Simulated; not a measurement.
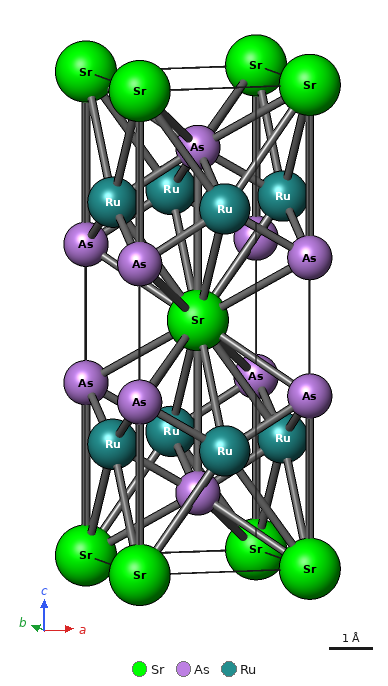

Crystal structure, ball-and-stick style, seen slightly off an axis. The conventional unit cell is outlined; an atom on or near a face, edge or corner is repeated at each equivalent position.

The box has a = 4.175 Å, b = 4.175 Å, c = 11.401 Å, α = 90.00°, β = 90.00°, γ = 90.00°.

> Read off the composition.

SrAs₂Ru₂. The cell holds 2 Sr, 4 As, 4 Ru, counting shared atoms by their share.

> Identify the Bravais lattice.

Body-centred tetragonal.

> Space group?

I4/mmm (No. 139), with Sr on 2a, As on 4e and Ru on 4d.

> Which textbook structure type do you recognise?

ThCr₂Si₂ type.

The structure was taken from a structure listed in the Materials Project. The atoms were relaxed in a fixed cell with DFT PBEsol, scalar-relativistic, plane waves, PAW.

The PBEsol relaxation behind this (5 atoms in its input) took 23 s of wall time on 2 threads of AMD EPYC 9R45 (Zen 5), with a peak memory of 0.88 GiB. The host was shared, and the program was a development build.
